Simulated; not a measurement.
MnIr: several calculations on one system

Part 1: Vibrations

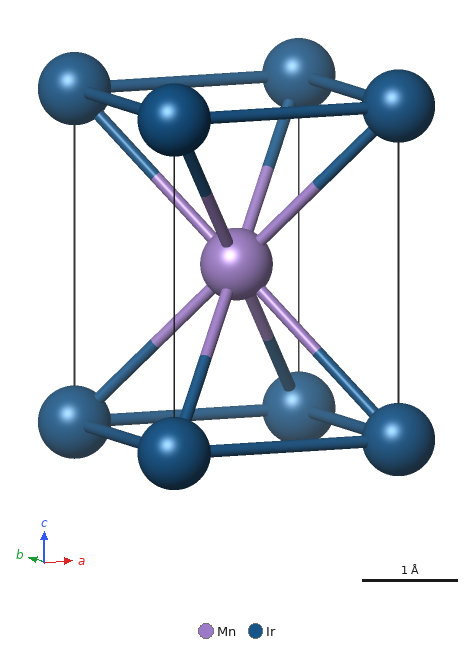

Lattice vibrations of crystalline MnIr at 0.98 times its rest volume, space group P4/mmm (No. 123), at the zone centre. Style: ball-and-stick. Shown: the cell of the calculation, slightly off an axis.

These are results of an electronic-structure code, DFT LDA, scalar-relativistic, plane waves, PAW, not measurements. (plane-wave cutoff 420 eV; k-point mesh 16 × 16 × 12; occupations fermi dirac; smearing width 0.15 eV; no spin polarisation)

The frequencies depend somewhat on the k-mesh and the smearing.

Give the spectrum at this point.

Answer. The calculation's cell holds 2 atoms, so there are 3 optical modes, in 2 levels. The optical modes span E_u + A₂u. No level is unstable.

```csv
level,symmetry,frequency (cm⁻¹),activity
1,E_u,179,infrared-active
2,A₂u,188,infrared-active
```

In this calculation the crystal has no gap, so free carriers would screen its infrared response.

The displacement patterns (one member of each degenerate set):

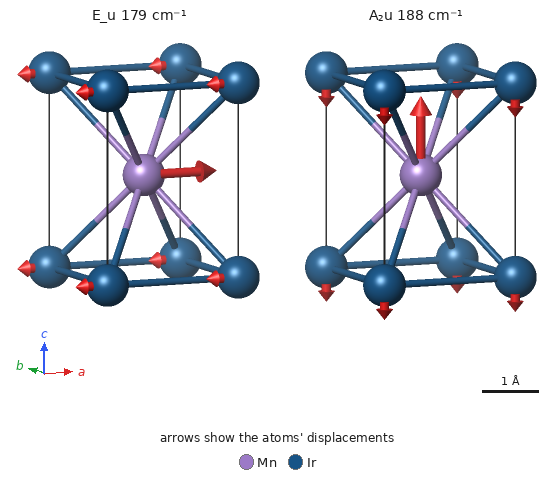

Limits of the set-up: an element that often carries a moment was run without spin polarisation.

Part 2: Vibrations

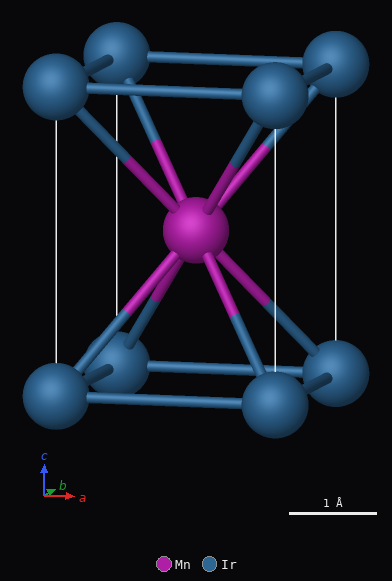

Normal modes of a crystal of MnIr at 1.02 times its rest volume, at the zone centre. Style: ball-and-stick. Shown: the cell of the calculation, slightly off an axis.

Level of theory: DFT LDA, scalar-relativistic, plane waves, PAW. Settings: plane-wave cutoff 420 eV; k-point mesh 16 × 16 × 12; occupations fermi dirac; smearing width 0.15 eV; no spin polarisation.

The frequencies depend somewhat on the k-mesh and the smearing.

> Which optical modes does it have, at what frequencies, and is it stable there?

The calculation's cell holds 2 atoms, so there are 3 optical modes, in 2 levels. The optical modes span A₂u + E_u. No level is unstable.

| level | symmetry | frequency (cm⁻¹) | activity |
| --- | --- | --- | --- |
| 1 | A₂u | 152 | infrared-active |
| 2 | E_u | 159 | infrared-active |

In this calculation the crystal has no gap, so free carriers would screen its infrared response.

The modes drawn as arrows (one member of each degenerate set):

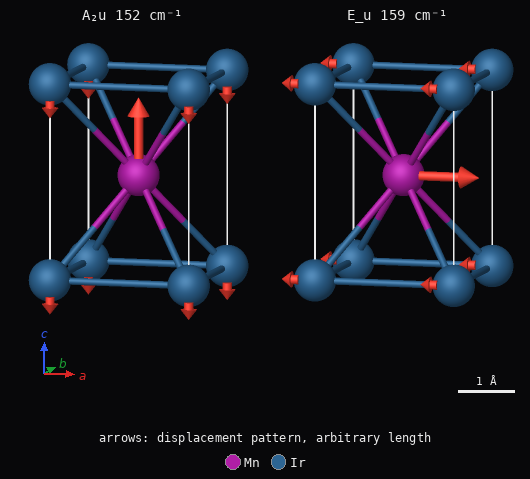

Limits of the set-up: an element that often carries a moment was run without spin polarisation.

Part 3: One mode

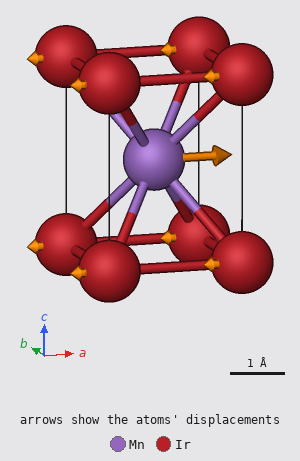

One vibrational mode of solid MnIr at the zone centre. Displacements are drawn as orange arrows; their common scale and sign are arbitrary. A ball-and-stick model of the cell of the calculation, seen slightly off an axis.

Computed with an electronic-structure code, DFT LDA, scalar-relativistic, plane waves, PAW. Set-up: plane-wave cutoff 420 eV; k-point mesh 16 × 16 × 12; occupations fermi dirac; smearing width 0.15 eV; no spin polarisation.

The frequencies depend somewhat on the k-mesh and the smearing.

Question: Describe the mode and give its frequency.

Answer: This is the E_u mode (doubly degenerate; one member of the set is drawn) at 169 cm⁻¹, the lowest optical level, infrared-active by symmetry. The Mn sublattice moves against the Ir sublattice, along a; the kinetic energy is shared as Mn 78 %, Ir 22 %. In this calculation the crystal has no gap, so free carriers would screen its infrared response.

Limits of the set-up: an element that often carries a moment was run without spin polarisation.

Run times: 3 timed runs behind this (LDA phonon) took 2.3 to 2.7 min of wall time each, on one thread of AMD EPYC (Zen 3). Launch command: `dft run input.yaml --threads 1 --pin off --max-ram 3072MiB --backend cpu --events-out ev --progress --plain --runs-dir out`. The hosts were shared with other jobs. The program was a development build.
